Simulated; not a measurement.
# Te2Pt: energy over volume and cell shape, part 3 of 4

Aim: map the energy of Te2Pt (P-3m1, No. 164; 3 atoms in the cell) over two coordinates, and find its wells, ridges and stiffness.

DFT PBEsol, scalar-relativistic, plane waves, PAW. The steps go on from the part before.

## Step 4: Full relaxation

The COD entry's cell or inner coordinates are ideal or old and differ from later refinements, so a difference from it is no clean test against experiment.

input.yaml reads:

```yaml
crystal:
  lattice:
    - [4.0375597024, 0.0, 0.0]
    - [-2.0187798512, 3.4966292716, 0.0]
    - [0.0, 0.0, 5.1783599064]
  atoms:
    - { symbol: Te, position: [0.3333333333, 0.6666666667, 0.2609155546] }
    - { symbol: Te, position: [0.6666666667, 0.3333333333, 0.7390844454] }
    - { symbol: Pt, position: [0.0, 0.0, 0.0] }
basis:
  ecutwfc: 420
kpoints:
  mp_grid: { grid: [12, 12, 8] }
hamiltonian:
  xc: pbesol
scf:
  occupations: { method: gaussian, width: 0.1 }
output:
  forces: true
  stress: true
  eigenvalues: true
relax:
  adjacent_minimum: "off"
  f_tol: 0.005
  max_steps: 80
  cell: { stress_tol: 0.05 }
```

The run is started by

```console
> dft run input.yaml --threads 1 --pin off --max-ram 2048MiB --backend cpu --events-out ev --progress --plain --runs-dir out
```

What it wrote:

```text
Warning: RAYON_NUM_THREADS=1 ignored (pool sized by the plan → 1); use --threads N
Engine: dft, x86_64-unknown-linux-gnu
Pseudopotentials: kind: paw
Pseudopotential: Te, paw, valence charge 16, recommended cutoff 420 eV (normal), Te.paw
Pseudopotential: Pt, paw, valence charge 18, recommended cutoff 420 eV (normal), Pt.paw
Functional definition: PBEsol
  exchange = pbesol_x
  correlation = pbesol_c
Crystal: 3 atoms, lattice volume = 73.107 Å³
Basis set: ecut = 420 eV, 1409 PW (Γ), exchange–correlation on 54×54×72 points (8 copies of the dense FFT grid, shifted against one another)
Bands: 30, of which v1, the nominal top of the filled ones, is band 25 counted from 1 (24 counted from 0)
Symmetry: 12 space group operations
Space group: P-3m1 (ITA 164), of the structure as read, at distance tolerance 4.2e-5 Å
k-points: 131 of 1152
Non-local potential: Te, projectors of the file, l = 0: 2, l = 1: 2, l = 2: 2, l = 3: 2
Non-local potential: Pt, projectors of the file, l = 0: 3, l = 1: 2, l = 2: 2, l = 3: 1
PAW form: soft (Blöchl's): semilocal exchange-correlation on the pseudo side does not see the compensation charge
PAW frozen core: Te, regenerated for the run's functional, and the local potential with it (the file was generated under x = pbe(κ = 0.804, μ = 0.2195149727645171), c = pbe(β = 0.06672455060314922))
PAW frozen core: Pt, regenerated for the run's functional, and the local potential with it (the file was generated under x = pbe(κ = 0.804, μ = 0.2195149727645171), c = pbe(β = 0.06672455060314922))
PAW one-centre angular grid: Te, 590 points (default); XC on 64 Gauss nodes
PAW one-centre angular grid: Pt, 590 points (default); XC on 64 Gauss nodes
Initial density: superposition of atomic densities (neutral atoms: chi_scale 0, normalization atom), corrected by the library's trained network
Initial wavefunctions: pseudopotential atomic-orbital guess
Functional: x = pbesol(κ = 0.804, μ = 0.12345679012345678), c = pbesol(β = 0.046)
SCF iter   1: F=—  HF=-26188.079943 eV  |F-HF|=—  |Δ(HF+E_count)|=         —  Δρ=4.66e-3  dr2=1.73e-2  ethr=1.77e-3  ⟨swp⟩=6.1  Hψ=16728  notcnv=0
preconditioner: auto → LDOS  [metal: Δε(μ)=0.043 eV  Ē_g=8.959 eV  σ=0.100 eV  W_gap=0.23  n_scr=22 (ndim 8)  ℏωp=20.4 eV  f_vac=0.012  D(μ)=1.33/eV (n_scr^D=8)  β→1.0]
SCF iter   2: F=—  HF=-26188.079156 eV  |F-HF|=—  |Δ(HF+E_count)|=   7.87e-4  Δρ=3.21e-3  dr2=9.86e-3  ethr=3.46e-5  ⟨swp⟩=2.0  Hψ=8629  notcnv=0  defer=48
SCF iter   3: F=—  HF=-26188.075676 eV  |F-HF|=—  |Δ(HF+E_count)|=   3.48e-3  Δρ=5.16e-4  dr2=2.36e-4  ethr=1.97e-5  ⟨swp⟩=2.0  Hψ=6594  notcnv=0  defer=48
SCF iter   4: F=—  HF=-26188.075613 eV  |F-HF|=—  |Δ(HF+E_count)|=   6.30e-5  Δρ=1.03e-4  dr2=5.66e-6  ethr=4.71e-7  ⟨swp⟩=2.0  Hψ=6591  notcnv=0  defer=48
SCF iter   5: F=—  HF=-26188.075624 eV  |F-HF|=—  |Δ(HF+E_count)|=   1.10e-5  Δρ=2.55e-5  dr2=3.90e-7  ethr=1.13e-8  ⟨swp⟩=2.0  Hψ=6605  notcnv=0  defer=48
SCF iter   6: F=-26188.075625 eV  HF=-26188.075625 eV  |F-HF|=3.03e-9  |Δ(HF+E_count)|=   3.50e-7  Δρ=4.02e-6  dr2=1.40e-8  ethr=2.00e-10  ⟨swp⟩=8.5  Hψ=17843  notcnv=0
SCF 1 converged in 6 iterations: F = -26188.075625 eV  dr2 = 1.40e-8
relax step   1: F+E_penalty+E_count = -26188.07562450 eV  Δ(F+E_penalty+E_count) = +0.000e0 eV  max|allowed force component| = 8.261e-3 eV/Å  Δτ_max = 0.0000 Å  P = -0.041 GPa  Ω = 73.107 Å³  (6 SCF iters, dr2 threshold 1.00e-7 eV, accepted)
Crystal: 3 atoms, lattice volume = 72.609 Å³
Initial density: handed on by an earlier stage of this run
Initial wavefunctions: those handed on with the density
iter 1 solved again at ethr=4.97e-7 eV; its pass at ethr=3.10e-3 eV (dr2=2.48e-4 eV) is discarded
SCF iter   1: F=—  HF=-26188.076306 eV  |F-HF|=—  |Δ(HF+E_count)|=         —  Δρ=6.12e-4  dr2=1.75e-4  ethr=4.97e-7  ⟨swp⟩=2.3  Hψ=23007  notcnv=0
preconditioner: auto → Kerker (q_TF=auto, 2.564 Å⁻¹)  [metal: Δε(μ)=0.012 eV  Ē_g=8.978 eV  σ=0.100 eV  W_gap=0.07  n_scr=22 (ndim 8)  ℏωp=20.4 eV  f_vac=0.008  D(μ)=1.40/eV (n_scr^D=8)]
SCF iter   2: F=—  HF=-26188.076294 eV  |F-HF|=—  |Δ(HF+E_count)|=   1.15e-5  Δρ=3.62e-4  dr2=6.84e-5  ethr=3.51e-7  ⟨swp⟩=1.0  Hψ=3930  notcnv=0
SCF iter   3: F=—  HF=-26188.076283 eV  |F-HF|=—  |Δ(HF+E_count)|=   1.12e-5  Δρ=5.64e-5  dr2=6.65e-6  ethr=1.37e-7  ⟨swp⟩=2.4  Hψ=5180  notcnv=0
SCF iter   4: F=—  HF=-26188.076282 eV  |F-HF|=—  |Δ(HF+E_count)|=   1.12e-6  Δρ=2.95e-5  dr2=1.21e-6  ethr=1.33e-8  ⟨swp⟩=1.9  Hψ=4280  notcnv=0
SCF iter   5: F=-26188.076282 eV  HF=-26188.076282 eV  |F-HF|=3.03e-8  |Δ(HF+E_count)|=   1.34e-7  Δρ=8.68e-6  dr2=1.01e-7  ethr=5.32e-10  ⟨swp⟩=6.9  Hψ=17187  notcnv=0
SCF 2 converged in 5 iterations: F = -26188.076282 eV  dr2 = 1.01e-7
relax step   2: F+E_penalty+E_count = -26188.07628150 eV  Δ(F+E_penalty+E_count) = -6.570e-4 eV  max|allowed force component| = 3.618e-2 eV/Å  Δτ_max = 0.0113 Å  P = +0.018 GPa  Ω = 72.609 Å³  energy of the carried Pulay correction = +1.312e-4 eV  (5 SCF iters, dr2 threshold 2.66e-7 eV, accepted)
Crystal: 3 atoms, lattice volume = 72.937 Å³
iter 1 solved again at ethr=4.66e-7 eV; its pass at ethr=3.10e-3 eV (dr2=2.33e-4 eV) is discarded
SCF iter   1: F=—  HF=-26188.074995 eV  |F-HF|=—  |Δ(HF+E_count)|=         —  Δρ=8.47e-4  dr2=2.35e-4  ethr=4.66e-7  ⟨swp⟩=2.3  Hψ=22817  notcnv=0
preconditioner: auto → Kerker (q_TF=auto, 2.562 Å⁻¹)  [metal: Δε(μ)=0.025 eV  Ē_g=8.976 eV  σ=0.100 eV  W_gap=0.14  n_scr=22 (ndim 8)  ℏωp=20.4 eV  f_vac=0.009  D(μ)=1.34/eV (n_scr^D=8)]
SCF iter   2: F=—  HF=-26188.074972 eV  |F-HF|=—  |Δ(HF+E_count)|=   2.23e-5  Δρ=4.74e-4  dr2=9.18e-5  ethr=4.66e-7  ⟨swp⟩=1.0  Hψ=3930  notcnv=0
SCF iter   3: F=—  HF=-26188.074964 eV  |F-HF|=—  |Δ(HF+E_count)|=   7.81e-6  Δρ=7.56e-5  dr2=8.78e-6  ethr=1.84e-7  ⟨swp⟩=2.5  Hψ=6672  notcnv=0
SCF iter   4: F=—  HF=-26188.074967 eV  |F-HF|=—  |Δ(HF+E_count)|=   2.17e-6  Δρ=3.86e-5  dr2=2.96e-6  ethr=1.76e-8  ⟨swp⟩=2.1  Hψ=4821  notcnv=0
SCF iter   5: F=—  HF=-26188.074966 eV  |F-HF|=—  |Δ(HF+E_count)|=   2.22e-7  Δρ=1.53e-5  dr2=2.75e-7  ethr=5.92e-9  ⟨swp⟩=2.0  Hψ=4648  notcnv=0
SCF iter   6: F=-26188.074966 eV  HF=-26188.074966 eV  |F-HF|=1.85e-8  |Δ(HF+E_count)|=   4.39e-9  Δρ=5.66e-6  dr2=3.32e-8  ethr=1.64e-10  ⟨swp⟩=6.0  Hψ=15980  notcnv=0
SCF 3 converged in 6 iterations: F = -26188.074966 eV  dr2 = 3.32e-8
relax step   3: F+E_penalty+E_count = -26188.07496641 eV  Δ(F+E_penalty+E_count) = +1.315e-3 eV  max|allowed force component| = 8.217e-2 eV/Å  Δτ_max = 0.0145 Å  P = -0.031 GPa  Ω = 72.937 Å³  energy of the carried Pulay correction = +4.475e-5 eV  (6 SCF iters, dr2 threshold 8.18e-8 eV, rejected (line search))
Crystal: 3 atoms, lattice volume = 72.781 Å³
iter 1 solved again at ethr=2.64e-7 eV; its pass at ethr=3.10e-3 eV (dr2=1.32e-4 eV) is discarded
SCF iter   1: F=—  HF=-26188.076450 eV  |F-HF|=—  |Δ(HF+E_count)|=         —  Δρ=6.29e-4  dr2=1.27e-4  ethr=2.64e-7  ⟨swp⟩=2.5  Hψ=22647  notcnv=0
preconditioner: auto → Kerker (q_TF=auto, 2.563 Å⁻¹)  [metal: Δε(μ)=0.036 eV  Ē_g=8.978 eV  σ=0.100 eV  W_gap=0.20  n_scr=22 (ndim 8)  ℏωp=20.4 eV  f_vac=0.008  D(μ)=1.38/eV (n_scr^D=8)]
SCF iter   2: F=—  HF=-26188.076443 eV  |F-HF|=—  |Δ(HF+E_count)|=   7.07e-6  Δρ=3.51e-4  dr2=5.42e-5  ethr=2.54e-7  ⟨swp⟩=1.0  Hψ=3930  notcnv=0
SCF iter   3: F=—  HF=-26188.076442 eV  |F-HF|=—  |Δ(HF+E_count)|=   7.62e-7  Δρ=6.02e-5  dr2=6.48e-6  ethr=1.08e-7  ⟨swp⟩=2.4  Hψ=6509  notcnv=0
SCF iter   4: F=—  HF=-26188.076439 eV  |F-HF|=—  |Δ(HF+E_count)|=   2.87e-6  Δρ=3.25e-5  dr2=2.15e-6  ethr=1.30e-8  ⟨swp⟩=2.1  Hψ=4996  notcnv=0
SCF iter   5: F=—  HF=-26188.076440 eV  |F-HF|=—  |Δ(HF+E_count)|=   8.12e-7  Δρ=1.19e-5  dr2=1.41e-7  ethr=4.29e-9  ⟨swp⟩=2.0  Hψ=4657  notcnv=0
SCF iter   6: F=—  HF=-26188.076440 eV  |F-HF|=—  |Δ(HF+E_count)|=   1.23e-8  Δρ=4.30e-6  dr2=1.72e-8  ethr=2.82e-10  ⟨swp⟩=2.0  Hψ=5292  notcnv=0
SCF iter   7: F=—  HF=-26188.076440 eV  |F-HF|=—  |Δ(HF+E_count)|=  2.73e-10  Δρ=1.14e-6  dr2=1.01e-9  ethr=3.43e-11  ⟨swp⟩=2.8  Hψ=6574  notcnv=0
SCF iter   8: F=—  HF=-26188.076440 eV  |F-HF|=—  |Δ(HF+E_count)|=  2.98e-10  Δρ=4.70e-7  dr2=1.89e-10  ethr=2.02e-12  ⟨swp⟩=2.8  Hψ=7415  notcnv=0
SCF iter   9: F=-26188.076440 eV  HF=-26188.076440 eV  |F-HF|=3.64e-12  |Δ(HF+E_count)|=  3.64e-12  Δρ=1.04e-7  dr2=1.00e-11  ethr=1.00e-12  ⟨swp⟩=5.5  Hψ=17942  notcnv=0
SCF 4 converged in 9 iterations: F = -26188.076440 eV  dr2 = 1.00e-11
relax step   4: F+E_penalty+E_count = -26188.07643976 eV  Δ(F+E_penalty+E_count) = -1.583e-4 eV  max|allowed force component| = 3.254e-4 eV/Å  Δτ_max = 0.0056 Å  P = -0.001 GPa  Ω = 72.781 Å³  energy of the carried Pulay correction = +8.569e-5 eV  (9 SCF iters, accepted)
Basis set: ecut = 420 eV, 1409 PW (Γ), exchange–correlation on 60×60×72 points (8 copies of the dense FFT grid, shifted against one another)
Initial wavefunctions: pseudopotential atomic-orbital guess (no wavefunctions were taken with the density)
iter 1 solved again at ethr=1.01e-7 eV; its pass at ethr=3.10e-3 eV (dr2=5.07e-5 eV) is discarded
SCF iter   1: F=—  HF=-26188.076357 eV  |F-HF|=—  |Δ(HF+E_count)|=         —  Δρ=1.11e-5  dr2=1.36e-8  ethr=1.01e-7  ⟨swp⟩=3.9  Hψ=26798  notcnv=0
eigensolver tolerance schedule: the retry pair's looser diagonalisation over-reported the residual by 3735.18 of it (diagonalisation noise at 0.14 of the residual, at the tolerance the schedule requests for it); recorded, not acted on — ethr = c·dr2/N_el stays at c = 1.0e-1
preconditioner: auto → Kerker (q_TF=auto, 2.563 Å⁻¹)  [metal: Δε(μ)=0.036 eV  Ē_g=8.978 eV  σ=0.100 eV  W_gap=0.19  n_scr=22 (ndim 8)  ℏωp=20.4 eV  f_vac=0.009  D(μ)=1.39/eV (n_scr^D=8)]
SCF iter   2: F=—  HF=-26188.076361 eV  |F-HF|=—  |Δ(HF+E_count)|=   3.47e-6  Δρ=5.71e-6  dr2=3.62e-9  ethr=2.71e-11  ⟨swp⟩=3.3  Hψ=9053  notcnv=0
SCF iter   3: F=—  HF=-26188.076361 eV  |F-HF|=—  |Δ(HF+E_count)|=   4.40e-9  Δρ=1.12e-6  dr2=5.25e-10  ethr=7.23e-12  ⟨swp⟩=2.0  Hψ=7179  notcnv=0
SCF iter   4: F=-26188.076361 eV  HF=-26188.076361 eV  |F-HF|=0.00e0  |Δ(HF+E_count)|=  5.82e-11  Δρ=3.54e-7  dr2=2.88e-11  ethr=1.00e-12  ⟨swp⟩=6.4  Hψ=22065  notcnv=0
SCF 5 converged in 4 iterations: F = -26188.076361 eV  dr2 = 2.88e-11
relax step   5: F+E_penalty+E_count = -26188.07636092 eV  Δ(F+E_penalty+E_count) = +7.884e-5 eV  max|allowed force component| = 3.452e-4 eV/Å  Δτ_max = 0.0000 Å  P = -0.001 GPa  Ω = 72.781 Å³  stress off target by 3.73e-3 GPa  SCF on the basis re-selected at this cell (its energy is not comparable with the rows above)  (4 SCF iters)
basis re-selected at this cell: Δ(F+E_penalty+E_count) = +7.884e-5 eV, ΔP = +0.000 GPa vs the last step (what re-selecting the basis moved, of the pressure what is left beyond the Pulay correction that the steps carried, after the strain that the cell walked since its last selection, with what the two solves' SCF thresholds leave and, on support functions, any second-order correction that the steps lacked; it is no measure of the basis error at this ecutwfc). The dense FFT grid was sized anew with the basis: this SCF ran on 30×30×36 points, the steps before it on 27×27×36, so part of this shift can come from that change (see relax.cell in the input reference). This SCF's stress stands 3.73e-3 GPa from its target on what of the cell is left free (relax.cell.stress_tol is 5.00e-2 GPa) and its largest allowed force component is 3.45e-4 eV/Å (relax.f_tol is 5.00e-3 eV/Å): within both
SCF converged after 4 iterations
Free energy (F): -26188.076361 eV
Harris-Foulkes:  -26188.076361 eV  (|F-HF|=0.00e0)
Internal energy: -26188.069431 eV  (E = F + TS)
E sigma→0 (E₀):  -26188.072896 eV
Entropy (-TS):   -0.006929 eV (-2.310 meV/atom)
Fermi energy:    13.769954 eV
--- Per-component energies (eV) ---
  E_band       = -697.293470
  E_kinetic    = 1002.346390
  E_local      = -4417.120305  (includes V_loc(G=0)·N_el)
  E_nonlocal   = -413.290130
  E_hartree    = 2348.277387
  E_xc         = -508.737339
  E_vxc        = -512.983307  (∫ρ·V_xc dr)
  E_paw        = -18486.481805  (= ΣΔE_a)
  E_vpaw       = -1052.801004  (= ΣTr[D̂ρ^β])
  E_aug_tail   = -0.000173  (compensation charges beyond the density's cutoff)
  E_ewald      = -5714.100068
  E_core_change = 1.036612  (= ΣΔE_core)
  E_smearing   = -0.006929  (= −TS)
  E_closure    = 0.000000  (closes the sum)
  Σ components = -26188.076361   (vs F -26188.076361, Δ=0.00e0)
--- Forces (eV/Å), atoms counted from 1 ---
  atom   1  Te     0.00000000     0.00000000    -0.00034521
  atom   2  Te    -0.00000000    -0.00000000     0.00034521
  atom   3  Pt     0.00000000     0.00000000     0.00000000
  max |Σ_I F_I| component: 1.01e-18 eV/Å
--- Stress (GPa, compression-positive) ---
        0.000839      -0.000000      -0.000000
       -0.000000       0.000839       0.000000
       -0.000000       0.000000      -0.003733
  P = ⅓ Tr σ = -0.0007 GPa (-0.007 kbar)
--- Band table (eV; the first three rows and the last of 131) ---
  k-point 0: bands = ["-85.3774", "-39.6016", "-39.6016", "-39.5097", "-23.7236", "-23.7236", "-23.7099", "-23.7041", "-23.7023", "-23.7023", "-23.7022", "-23.7022", "-23.6952", "-23.6952", "-0.3397", "3.2050", "6.9995", "8.0387", "8.0387", "10.0267", "10.0267", "11.1192", "13.2767", "13.2767", "14.6773", "14.6773", "15.3636", "16.3086", "17.9370", "19.7091"]
  k-point 1: bands = ["-85.3774", "-39.6016", "-39.6016", "-39.5097", "-23.7229", "-23.7229", "-23.7098", "-23.7042", "-23.7041", "-23.7041", "-23.7010", "-23.7010", "-23.6953", "-23.6953", "-0.2623", "2.9254", "7.3413", "8.0538", "8.0538", "10.0199", "10.0199", "11.1384", "13.1214", "13.1214", "14.8903", "14.8903", "14.8914", "16.4535", "18.2789", "19.6067"]
  k-point 2: bands = ["-85.3774", "-39.6016", "-39.6016", "-39.5097", "-23.7212", "-23.7212", "-23.7095", "-23.7063", "-23.7063", "-23.7044", "-23.7006", "-23.7006", "-23.6952", "-23.6952", "-0.0346", "2.3081", "8.0908", "8.0908", "8.1181", "10.0046", "10.0046", "11.2002", "12.8322", "12.8322", "13.9301", "15.3473", "15.3473", "16.8817", "18.8734", "19.3232"]
  k-point 130: bands = ["-85.3774", "-39.6038", "-39.6038", "-39.5095", "-23.7155", "-23.7155", "-23.7154", "-23.7058", "-23.7012", "-23.7012", "-23.7007", "-23.6991", "-23.6985", "-23.6985", "2.0289", "2.0289", "7.6410", "7.6410", "7.8632", "9.5287", "9.7615", "9.7615", "10.3052", "11.0837", "11.0837", "16.3734", "16.3734", "19.6157", "20.5931", "20.5931"]
--- Relaxed structure (4 steps of the walk, 3 accepted, 1 SCFs on fresh bases) ---
  F+E_penalty+E_count = -26188.07636092 eV   max|allowed force component| = 3.452e-4 eV/Å   (the final SCF, on the basis selected at the relaxed cell)
  cell:  # Å, volume = 72.7815 Å³
    - [4.044568894898944, -4.9591576650774265e-34, 1.8433965934823784e-18]
    - [-2.022284447449472, 3.502699410338839, -9.216982967411915e-19]
    - [2.364242689854177e-18, -6.718122400119327e-33, 5.13742748042335]
  atoms:
    - { symbol: Te, position: [0.33333333333333326, 0.6666666666666665, 0.2620271490338788] }
    - { symbol: Te, position: [0.6666666666666665, 0.33333333333333326, 0.7379728509661213] }
    - { symbol: Pt, position: [-3.538087067940927e-35, -1.52998930843103e-36, 0.0] }
```

Run time: 61 s. Hardware: 1 thread of AMD EPYC 7R43 (Zen 3), shared host; peak memory 0.58 GiB.

Step by step:

```
step  E - E(step 1) (eV/cell)  largest force component (eV/Å)  pressure (GPa)  volume (Å³)
   1                   0.0000                          0.0083           -0.04        73.11
   2                  -0.0007                          0.0362            0.02        72.61
   3                   0.0007                          0.0822           -0.03        72.94
   4                  -0.0008                          0.0003            0.00        72.78
   5                  -0.0007                          0.0003            0.00        72.78
```

Step 1 is the start. Step 5 repeats the geometry before it on a plane-wave basis chosen anew for that cell, so its energy need not be comparable with the rows above. Step 3 was tried and not accepted.

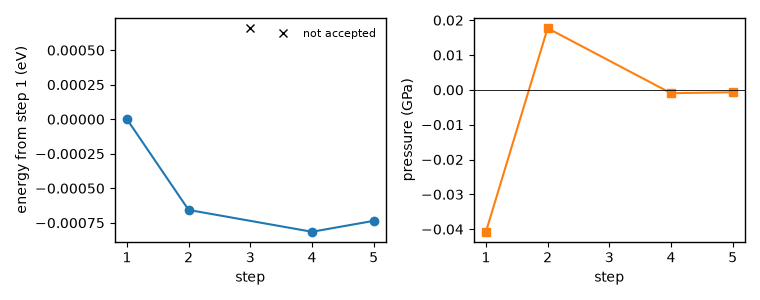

Energy and pressure along the relaxation.

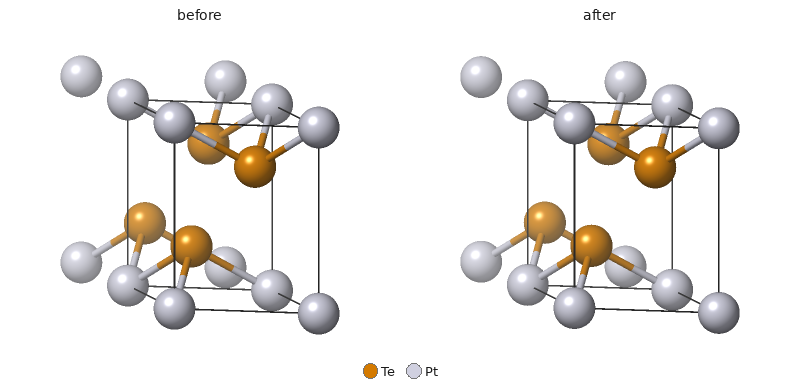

Before and after, at one scale. The change is too small to see at this scale.

|  | before | after | change |
| --- | --- | --- | --- |
| a (Å) | 4.038 | 4.045 | +0.2 % |
| b (Å) | 4.038 | 4.045 | +0.2 % |
| c (Å) | 5.178 | 5.137 | -0.8 % |
| volume (Å³/atom) | 24.37 | 24.26 | -0.4 % |
| shortest distance (Å) | 2.694 | 2.695 | 0.0 % |
| space group (0.01 Å) | P-3m1 | P-3m1 | same |

The run keeps the 12 symmetry operations of the start, so it could not have lowered the symmetry.

## Step 5: Reference run

input.yaml reads:

```yaml
crystal:
  lattice:
    - [4.0445688949, 0.0, 0.0]
    - [-2.0222844474, 3.5026994103, 0.0]
    - [0.0, 0.0, 5.1374274804]
  atoms:
    - { symbol: Te, position: [0.3333333333, 0.6666666667, 0.262027149] }
    - { symbol: Te, position: [0.6666666667, 0.3333333333, 0.737972851] }
    - { symbol: Pt, position: [0.0, 0.0, 0.0] }
basis:
  ecutwfc: 420
kpoints:
  mp_grid: { grid: [12, 12, 8] }
hamiltonian:
  xc: pbesol
scf:
  occupations: { method: gaussian, width: 0.15 }
output:
  forces: true
  stress: true
  eigenvalues: true
```

The run is started by

```console
> dft run input.yaml --threads 1 --pin off --max-ram 2048MiB --backend cpu --events-out ev --progress --plain --runs-dir out
```

What it wrote, shortened:

```text
Warning: RAYON_NUM_THREADS=1 ignored (pool sized by the plan → 1); use --threads N
[...]
[... 4 set-up lines as earlier in the session ...]
[...]
Crystal: 3 atoms, lattice volume = 72.781 Å³
[...]
Fermi energy:    13.766847 eV
[...]
--- Forces (eV/Å), atoms counted from 1 ---
  atom   1  Te     0.00000000    -0.00000000     0.00388093
  atom   2  Te    -0.00000000     0.00000000    -0.00388093
  atom   3  Pt     0.00000000     0.00000000     0.00000000
[...]
--- Stress (GPa, compression-positive) ---
        0.002475      -0.000000      -0.000000
       -0.000000       0.002475      -0.000000
       -0.000000      -0.000000       0.013509
  P = ⅓ Tr σ = 0.0062 GPa (0.062 kbar)
--- Band table (eV; the first three rows and the last of 131) ---
[...]
```

It took 12 s on 1 thread of AMD EPYC 7R43 (Zen 3), shared host; peak memory 0.55 GiB.

## Step 6: Plan of the scan

The energy is mapped over volume and the cell's shape.

First coordinate, volume per atom: 7 values from 21.35 to 27.17 Å³. Second coordinate, c/a of the conventional cell: 7 values from 1.126 to 1.433.

Nothing else is relaxed (fractional coordinates fixed). Energies count from the relaxed crystal. Points are written as (first, second).

Of the runs on the grid, 8 are shown in the steps below; the others differ only in the two coordinates.

## Step 7: Point (21.35 Å³, 1.126)

input.yaml: that of step 5 with these lines changed.

```diff
@@ -2,5 +2,5 @@
   lattice:
-    - [4.0445688949, 0.0, 0.0]
-    - [-2.0222844474, 3.5026994103, 0.0]
-    - [0.0, 0.0, 5.1374274804]
+    - [4.0348071371, 0.0, 0.0]
+    - [-2.0174035685, 3.4942454801, 0.0]
+    - [0.0, 0.0, 4.5427893556]
   atoms:
```

The run is started by

```console
> dft run input.yaml --threads 1 --pin off --max-ram 2048MiB --backend cpu --events-out ev --progress --plain --runs-dir out
```

What it wrote, shortened:

```text
Warning: RAYON_NUM_THREADS=1 ignored (pool sized by the plan → 1); use --threads N
[...]
[... 4 set-up lines as earlier in the session ...]
[...]
Crystal: 3 atoms, lattice volume = 64.047 Å³
[...]
Fermi energy:    16.492883 eV
[...]
--- Forces (eV/Å), atoms counted from 1 ---
  atom   1  Te    -0.00000000     0.00000000     1.26517012
  atom   2  Te     0.00000000    -0.00000000    -1.26517012
  atom   3  Pt     0.00000000     0.00000000     0.00000000
[...]
--- Stress (GPa, compression-positive) ---
       13.776384       0.000000       0.000000
        0.000000      13.776384      -0.000000
        0.000000      -0.000000      17.079768
  P = ⅓ Tr σ = 14.8775 GPa (148.775 kbar)
--- Band table (eV; the first three rows and the last of 131) ---
[...]
```

Wall time 9.5 s (1 thread of AMD EPYC 7R43 (Zen 3), shared host); peak memory 0.52 GiB.

That is 140 meV/atom from the zero.

## Step 8: The run at (23.29 Å³, 1.220)

input.yaml: that of step 7 with these lines changed.

```diff
@@ -2,5 +2,5 @@
   lattice:
-    - [4.0348071371, 0.0, 0.0]
-    - [-2.0174035685, 3.4942454801, 0.0]
-    - [0.0, 0.0, 4.5427893556]
+    - [4.0436761231, 0.0, 0.0]
+    - [-2.0218380615, 3.5019262473, 0.0]
+    - [0.0, 0.0, 4.9340936053]
   atoms:
```

The run is started by

```console
> dft run input.yaml --threads 1 --pin off --max-ram 2048MiB --backend cpu --events-out ev --progress --plain --runs-dir out
```

What it wrote, shortened:

```text
Warning: RAYON_NUM_THREADS=1 ignored (pool sized by the plan → 1); use --threads N
[...]
[... 4 set-up lines as earlier in the session ...]
[...]
Crystal: 3 atoms, lattice volume = 69.870 Å³
[...]
Fermi energy:    14.603221 eV
[...]
--- Forces (eV/Å), atoms counted from 1 ---
  atom   1  Te     0.00000000    -0.00000000     0.41738450
  atom   2  Te    -0.00000000     0.00000000    -0.41738450
  atom   3  Pt     0.00000000    -0.00000000     0.00000000
[...]
--- Stress (GPa, compression-positive) ---
        3.518833      -0.000000       0.000000
        0.000000       3.518833      -0.000000
        0.000000      -0.000000       4.744367
  P = ⅓ Tr σ = 3.9273 GPa (39.273 kbar)
--- Band table (eV; the first three rows and the last of 131) ---
[...]
```

Run time: 11 s. Hardware: 1 thread of AMD EPYC 7R43 (Zen 3), shared host; peak memory 0.52 GiB.

That is 14 meV/atom from the zero.

(Part 3 of 4 ends here.)
